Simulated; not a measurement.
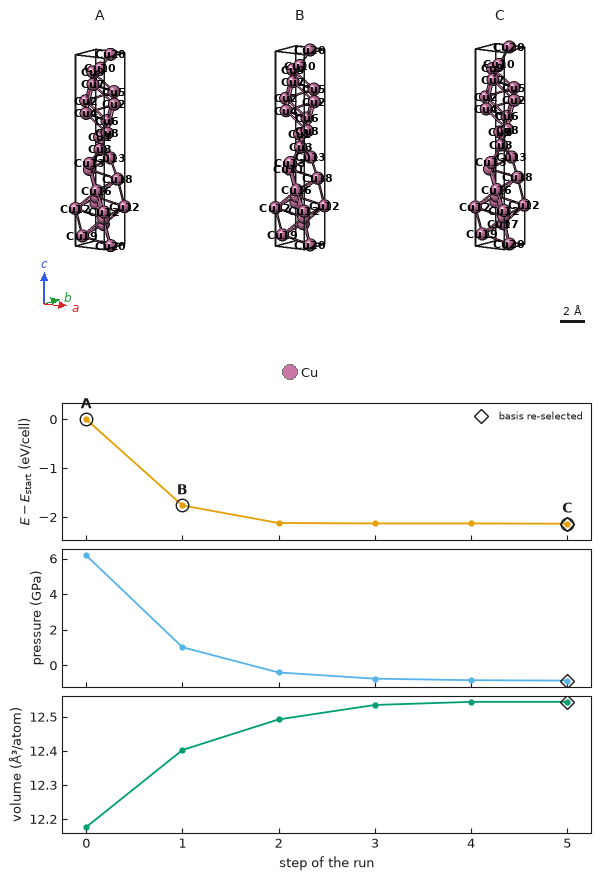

Frames of a relaxation of an interface cell of composition Cu, marked on the history of the run. Style: ball-and-stick. Shown: the cell of the calculation (origin shifted), slightly off an axis.

Case: symmetric tilt boundary Sigma 5 (2 1 0), mirror between planes, shift [0, 0.5].

Computed with DFT PBE, scalar-relativistic, plane waves, PAW. Settings: plane-wave cutoff 420 eV; k-point mesh 10 × 10 × 2; occupations gaussian; smearing width 0.1 eV; no spin polarisation; cell relaxed at fixed a, b, alpha, beta, gamma; force threshold 0.02 eV/Å; at most 60 steps.

> What happens along the run?

The energy falls by 2.133 eV per cell of the calculation in 4 accepted moves (5 points after the start). The largest force component goes from 3.5 to 0.00049 eV/Å. The pressure goes from 6.18 to −0.85 GPa. At 1 point the geometry stayed and the basis and grid were re-selected for the new cell (energy shift of 4.7 meV per cell of the calculation at most each time). The largest moves relative to the cell, 0.18 Å, are those of Cu atoms. Cell: a unchanged at 3.630 Å, b unchanged at 4.446 Å, c 16.533 → 17.032 Å (+3.0 %). Volume +3.0 %. Some distances before and after: Cu–Cu 2.033 → 2.388 Å, Cu–Cu 2.422 → 2.562 Å, Cu–Cu 2.567 → 2.479 Å, Cu–Cu 2.567 → 2.638 Å. Energy changes below include the shifts from bases selected anew. From step 0 to 1: Cu atoms move most (0.08 Å), volume +1.9 %, energy −1.760 eV per cell of the calculation. From step 1 to 5: Cu atoms move most (0.10 Å), volume +1.1 %, energy −0.374 eV per cell of the calculation.

Run time: the PBE cell relaxation behind this (20 atoms in its input) took 18 min of wall time on 4 threads of Intel Xeon at 2.5 GHz (Skylake/Cascade Lake), with a peak memory of 4.4 GiB. Command: `dft run input.yaml --threads 4 --pin off --max-ram 11264MiB --backend cpu --events-out ev --progress --plain --runs-dir out`. The host was shared, and the program was a development build.
